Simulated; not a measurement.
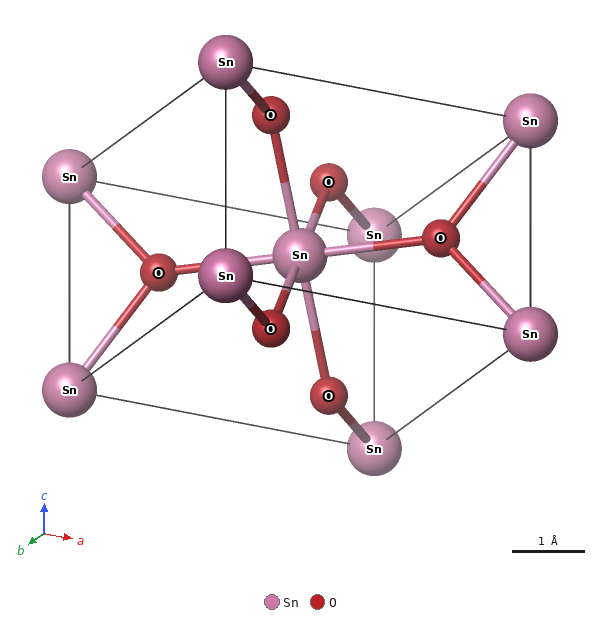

The structure (ball-and-stick view of the cell of the calculation, seen at an oblique angle). Near neighbours in the crystal (not all of them lie inside the picture): Sn has 6 O at 2.06 to 2.07 Å; O has 3 Sn at 2.06 to 2.07 Å.

## SnO2: band-structure calculation

System: SnO2 (P4₂/mnm, 6 atoms in the cell).
Method: DFT, PBE with spin-orbit coupling, plane waves, PAW.

The structure derives from a Materials Project entry. The geometry comes from this level: r2SCAN.

## The program's output
```
scf.n_extra_bands = 10 over 52 filled bands (N_el = 52.0): the run solves 62 bands
Engine: dft, x86_64-unknown-linux-gnu
Pseudopotentials: kind: paw_fr
Pseudopotential: Sn, paw_fr, valence charge 14, recommended cutoff 420 eV (normal), Sn.paw#standard-fr
Pseudopotential: O, paw_fr, valence charge 6, recommended cutoff 420 eV (normal), O.paw#standard-fr
Functional definition: PBE
  parameter kappa = 0.804
  parameter beta = 0.06672455060314922
  exchange = pbe_x(kappa = kappa, mu = beta*pi^2/3)
  correlation = pbe_c(beta = beta)
non-collinear run that drives no moment, with spin-orbit: no starting moment large enough to seed its density (crystal.atoms[].spin), no starting occupations that ask for one, no magnetisation constraint and no magnetic field, so the semilocal B_xc is pinned to zero
Crystal: 6 atoms, lattice volume = 72.524 Å³
Basis set: ecut = 420 eV, 1427 PW (Γ), exchange–correlation on 64×64×48 points (8 copies of the dense FFT grid, shifted against one another)
Bands: 62, of which v1, the nominal top of the filled ones, is band 52 counted from 1 (51 counted from 0)
Symmetry: 8 space group operations + 8 with time reversal
Magnetic group: BNS 58.394 (UNI 492), of the structure as read, at distance tolerance 4.2e-5 Å
k-points: 80 of 288
Projection manifold: j_resolved (fully-relativistic pseudo-atomic orbitals)
Non-local potential: Sn, projectors of the file, l = 0: 2, l = 1: 4, l = 2: 4, l = 3: 4
Non-local potential: O, projectors of the file, l = 0: 2, l = 1: 4, l = 2: 2
PAW form: soft (Blöchl's): semilocal exchange-correlation on the pseudo side does not see the compensation charge
PAW one-centre angular grid: Sn, 590 points (default); XC on 64 Gauss nodes
PAW one-centre angular grid: O, 110 points (default); XC on 64 Gauss nodes
Initial density: superposition of atomic densities (chi_scale 0.1, normalization cell, long waves kept (reshape's long-wave potential 0.00 eV rms))
Initial wavefunctions: pseudopotential atomic-orbital guess
Functional: x = pbe(κ = 0.804, μ = 0.2195149727645171), c = pbe(β = 0.06672455060314922)
SCF iter   1: F=—  HF=-14323.221802 eV  |F-HF|=—  |Δ(HF+E_count)|=         —  Δρ=8.86e-2  dr2=4.16e0  dr2_m=0.00e0 (ungated)  ethr=3.10e-3  |M|=0.00e0 ∫|m|=0.00e0 μB  |m|>n=0.0e0 m-floor=0.0e0 τ_xc=0.0e0  β_m=0.30  ⟨swp⟩=6.8  Hψ=12300  notcnv=0
preconditioner: auto → Resta (q_TF=auto, 2.581 Å⁻¹)  ε∞=3.6  [insulator: Δε(μ)=1.677 eV  Ē_g=19.471 eV  σ=0.020 eV  W_gap=1.00  n_scr=18 (ndim 8)  ℏωp=31.4 eV  f_vac=0.000  D(μ)=0.00/eV (n_scr^D=0)  ε∞_Penn≈3.6]
spin=Noncollinear: Resta preconditioning applied to the charge; magnetization (m_x, m_y, m_z) channels mix plain (no charge-response kernel on spin).
SCF iter   2: F=—  HF=-14322.479649 eV  |F-HF|=—  |Δ(HF+E_count)|=   7.42e-1  Δρ=5.59e-2  dr2=1.44e0  dr2_m=0.00e0 (ungated)  ethr=3.10e-3  |M|=0.00e0 ∫|m|=0.00e0 μB  |m|>n=0.0e0 m-floor=0.0e0 τ_xc=0.0e0  β_m=0.50  ⟨swp⟩=2.5  Hψ=3879  notcnv=0  defer=368
SCF iter   3: F=—  HF=-14322.168231 eV  |F-HF|=—  |Δ(HF+E_count)|=   3.11e-1  Δρ=1.66e-2  dr2=1.21e-1  dr2_m=0.00e0 (ungated)  ethr=2.77e-3  |M|=0.00e0 ∫|m|=0.00e0 μB  |m|>n=0.0e0 m-floor=0.0e0 τ_xc=0.0e0  β_m=0.62  ⟨swp⟩=3.0  Hψ=4594  notcnv=0  defer=368
SCF iter   4: F=—  HF=-14322.158956 eV  |F-HF|=—  |Δ(HF+E_count)|=   9.28e-3  Δρ=2.68e-3  dr2=3.86e-3  dr2_m=0.00e0 (ungated)  ethr=2.32e-4  |M|=0.00e0 ∫|m|=0.00e0 μB  |m|>n=0.0e0 m-floor=0.0e0 τ_xc=0.0e0  β_m=0.77  ⟨swp⟩=3.0  Hψ=4668  notcnv=0  defer=368
SCF iter   5: F=—  HF=-14322.162778 eV  |F-HF|=—  |Δ(HF+E_count)|=   3.82e-3  Δρ=7.78e-4  dr2=3.69e-4  dr2_m=0.00e0 (ungated)  ethr=7.43e-6  |M|=0.00e0 ∫|m|=0.00e0 μB  |m|>n=0.0e0 m-floor=0.0e0 τ_xc=0.0e0  β_m=0.88  ⟨swp⟩=2.0  Hψ=3488  notcnv=0  defer=368
SCF iter   6: F=—  HF=-14322.163185 eV  |F-HF|=—  |Δ(HF+E_count)|=   4.07e-4  Δρ=1.06e-4  dr2=7.47e-6  dr2_m=0.00e0 (ungated)  ethr=7.10e-7  |M|=0.00e0 ∫|m|=0.00e0 μB  |m|>n=0.0e0 m-floor=0.0e0 τ_xc=0.0e0  β_m=0.94  ⟨swp⟩=2.0  Hψ=3654  notcnv=0  defer=368
SCF iter   7: F=—  HF=-14322.163197 eV  |F-HF|=—  |Δ(HF+E_count)|=   1.17e-5  Δρ=1.76e-5  dr2=2.28e-7  dr2_m=0.00e0 (ungated)  ethr=1.44e-8  |M|=0.00e0 ∫|m|=0.00e0 μB  |m|>n=0.0e0 m-floor=0.0e0 τ_xc=0.0e0  β_m=0.97  ⟨swp⟩=2.0  Hψ=3735  notcnv=0  defer=368
SCF iter   8: F=-14322.163198 eV  HF=-14322.163198 eV  |F-HF|=8.77e-9  |Δ(HF+E_count)|=   2.86e-7  Δρ=2.74e-6  dr2=5.98e-9  dr2_m=0.00e0 (ungated)  ethr=1.92e-10  |M|=0.00e0 ∫|m|=0.00e0 μB  |m|>n=0.0e0 m-floor=0.0e0 τ_xc=0.0e0  ⟨swp⟩=13.6  Hψ=12114  notcnv=0
SCF 1 converged in 8 iterations: F = -14322.163198 eV  dr2 = 5.98e-9
  greatest PAW one-centre occupation: 0.996 electrons in one spin orbital (limit 2), on the Sn atom at site 0 (counted from 0), in its partial waves of l = 2
NSCF: frozen V_eff on 6 k-points
SCF converged after 8 iterations
Magnetization: |M| = 0.0000 μB,  M = (+0.0000, +0.0000, +0.0000) μB
Absolute magnetization: 0.0000 μB (∫|m|)
  site 0: m = (+0.0000, +0.0000, +0.0000) μB, |m| = 0.0000 μB  (R = 0.85 Å)
  site 1: m = (+0.0000, +0.0000, +0.0000) μB, |m| = 0.0000 μB  (R = 0.85 Å)
  site 2: m = (+0.0000, +0.0000, +0.0000) μB, |m| = 0.0000 μB  (R = 0.85 Å)
  site 3: m = (+0.0000, +0.0000, +0.0000) μB, |m| = 0.0000 μB  (R = 0.85 Å)
  site 4: m = (+0.0000, +0.0000, +0.0000) μB, |m| = 0.0000 μB  (R = 0.85 Å)
  site 5: m = (+0.0000, +0.0000, +0.0000) μB, |m| = 0.0000 μB  (R = 0.85 Å)
Free energy (F): -14322.163198 eV
Harris-Foulkes:  -14322.163198 eV  (|F-HF|=8.77e-9)
Internal energy: -14322.163198 eV  (E = F + TS)
E sigma→0 (E₀):  -14322.163198 eV
Fermi energy:    9.874377 eV
--- Per-component energies (eV) ---
  E_band       = -124.920542
  E_kinetic    = 1083.467475
  E_local      = -2883.536984  (includes V_loc(G=0)·N_el)
  E_nonlocal   = 134.946854
  E_hartree    = 1497.532157
  E_xc         = -1054.964136
  E_vxc        = -563.494799  (∫ρ·V_xc dr)
  E_paw        = -8934.298855  (= ΣΔE_a)
  E_vpaw       = -891.376895  (= ΣTr[D̂ρ^β])
  E_aug_tail   = 0.009979  (compensation charges beyond the density's cutoff)
  E_ewald      = -4165.319687
  E_smearing   = -0.000000  (= −TS)
  E_closure    = -0.000000  (closes the sum)
  Σ components = -14322.163198   (vs F -14322.163198, Δ=0.00e0)
--- Forces (eV/Å), atoms counted from 1 ---
  atom   1  Sn     0.00000000     0.00000000     0.00000000
  atom   2  Sn     0.00000000     0.00000000     0.00000000
  atom   3  O     -0.02051270    -0.02062184     0.00000000
  atom   4  O     -0.02051270     0.02062184     0.00000000
  atom   5  O      0.02051270    -0.02062184     0.00000000
  atom   6  O      0.02051270     0.02062184     0.00000000
  max |Σ_I F_I| component: 3.47e-18 eV/Å
--- Stress (GPa, compression-positive) ---
        7.113449       0.000000       0.000000
        0.000000       7.114181       0.000000
        0.000000       0.000000       8.783972
  P = ⅓ Tr σ = 7.6705 GPa (76.705 kbar)
--- Band table (eV; the first three rows and the last of 80) ---
  k-point 0: bands = ["-11.9209", "-11.9209", "-11.4134", "-11.4134", "-11.3050", "-11.3050", "-11.2459", "-11.2459", "-10.5821", "-10.5821", "-10.4852", "-10.4852", "-10.3419", "-10.3419", "-10.2425", "-10.2425", "-10.1615", "-10.1615", "-10.1538", "-10.1538", "-9.5185", "-9.5185", "-7.7619", "-7.7619", "-7.7268", "-7.7268", "-5.9623", "-5.9623", "1.2214", "1.2214", "5.2334", "5.2334", "5.3291", "5.3291", "5.4271", "5.4271", "6.2620", "6.2620", "7.3321", "7.3321", "7.4071", "7.4071", "8.0783", "8.0783", "8.0947", "8.0947", "8.5414", "8.5414", "8.5661", "8.5661", "9.3220", "9.3220", "10.4266", "10.4266", "15.4111", "15.4111", "15.4749", "15.4749", "15.6807", "15.6807", "19.6603", "19.6603"]
  k-point 1: bands = ["-11.8613", "-11.8613", "-11.4132", "-11.4132", "-11.3485", "-11.3485", "-11.2636", "-11.2636", "-10.5886", "-10.5886", "-10.4981", "-10.4981", "-10.4142", "-10.4142", "-10.2561", "-10.2561", "-10.1939", "-10.1939", "-10.1668", "-10.1668", "-9.4423", "-9.4423", "-7.5211", "-7.5211", "-7.4855", "-7.4855", "-6.0779", "-6.0779", "1.2159", "1.2159", "5.2899", "5.2899", "5.3700", "5.3700", "5.4790", "5.4790", "6.3327", "6.3327", "6.3641", "6.3641", "7.2798", "7.2798", "7.5213", "7.5213", "7.5287", "7.5287", "8.5748", "8.5748", "8.5928", "8.5928", "9.1946", "9.1946", "11.3971", "11.3971", "15.7110", "15.7110", "16.1150", "16.1150", "16.3281", "16.3281", "18.7066", "18.7066"]
  k-point 2: bands = ["-11.7119", "-11.7119", "-11.5033", "-11.5033", "-11.4840", "-11.4840", "-11.2804", "-11.2804", "-10.5890", "-10.5890", "-10.5270", "-10.5270", "-10.5067", "-10.5067", "-10.2963", "-10.2963", "-10.1953", "-10.1953", "-10.1653", "-10.1653", "-9.1592", "-9.1592", "-6.9919", "-6.9919", "-6.9601", "-6.9601", "-6.4407", "-6.4407", "1.2572", "1.2572", "4.7301", "4.7301", "5.1153", "5.1153", "5.6982", "5.6982", "5.8259", "5.8259", "6.5099", "6.5099", "6.5434", "6.5434", "6.6607", "6.6607", "6.8159", "6.8159", "8.4808", "8.4808", "8.4888", "8.4888", "8.8330", "8.8330", "12.9942", "12.9942", "16.1394", "16.1394", "17.5198", "17.5198", "17.7521", "17.7521", "18.1135", "18.1135"]
  k-point 79: bands = ["-11.7213", "-11.7213", "-11.7213", "-11.7213", "-11.4080", "-11.4080", "-11.4080", "-11.4080", "-10.5680", "-10.5680", "-10.5680", "-10.5680", "-10.4328", "-10.4328", "-10.4328", "-10.4328", "-10.1395", "-10.1395", "-10.1395", "-10.1395", "-7.6607", "-7.6607", "-7.6607", "-7.6607", "-6.3623", "-6.3623", "-6.3623", "-6.3623", "1.4078", "1.4078", "1.4078", "1.4078", "4.3684", "4.3684", "4.3684", "4.3684", "6.7581", "6.7581", "6.7581", "6.7581", "6.9378", "6.9378", "6.9378", "6.9378", "8.3786", "8.3786", "8.3786", "8.3786", "8.5017", "8.5017", "8.5017", "8.5017", "14.0449", "14.0449", "14.0449", "14.0449", "18.1657", "18.1657", "18.1657", "18.1657", "20.1691", "20.1691"]
```

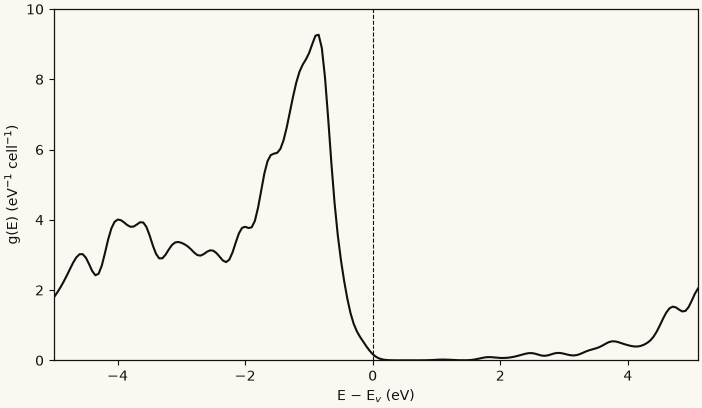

Density of states (the curve is built from the levels of the k mesh with Gaussians 0.3 eV wide, which also blur the band edges), with energies from the valence-band top. There is a gap of 1.10 eV on the k-point mesh. Small ripples come from the finite k-point mesh.

This output came from the following input.

## Input
```yaml
crystal:
  lattice:
    - [4.7605168897, 0.0, 0.0]
    - [0.0, 4.760700185, 0.0]
    - [0.0, 0.0, 3.200048941]
  atoms:
    - { symbol: Sn, position: [0.5, 0.5, 0.5] }
    - { symbol: Sn, position: [0.0, 0.0, 0.0] }
    - { symbol: O, position: [0.3058348047, 0.3059224645, 0.0] }
    - { symbol: O, position: [0.8058348047, 0.1940775355, 0.5] }
    - { symbol: O, position: [0.1941651953, 0.8059224645, 0.5] }
    - { symbol: O, position: [0.6941651953, 0.6940775355, 0.0] }
kpoints:
  mp_grid: { grid: [6, 6, 8] }
  band_path:
    path:
      - [0.0, 0.0, 0.0]
      - [0.0, 0.5000096256, 0.0]
      - [0.4999903744, 0.5000096256, 0.0]
      - [0.0, 0.0, 0.5]
      - [0.0, 0.5000096256, 0.5]
      - [0.4999903744, 0.5000096256, 0.5]
    npoints: 1
hamiltonian:
  xc: pbe
scf:
  occupations: { method: fermi_dirac, width: 0.02 }
  n_extra_bands: 10
magnetization:
  noncollinear: true
  spin_orbit: true
output:
  forces: true
  stress: true
  eigenvalues: true
```

Launched with:
```bash
dft run input.yaml --threads 4 --pin off --max-ram 6451MiB --backend cpu --events-out ev --progress --plain --runs-dir out
```

## Summary

- outcome: converged
- space group (tolerance 0.01 Å): P4₂/mnm (136)
- electrons treated: 52
- free energy: −14322.1632 eV
- Fermi energy: 9.874 eV
- gap on the k-point mesh: 1.10 eV
- net moment of the cell: 0.00 μB
- integrated absolute moment: 0.00 μB
- pressure: 7.67 GPa
- largest force (length of the vector): 0.029 eV/Å
- hardware: 4 threads of Intel Xeon (Granite Rapids), 32 GiB of memory available, shared host
- wall time: 13 s (CPU time 50 s)
- peak memory: 0.97 GiB

## Remarks

The cell is under a pressure of 7.7 GPa at this level, so it is not at its volume of zero pressure.
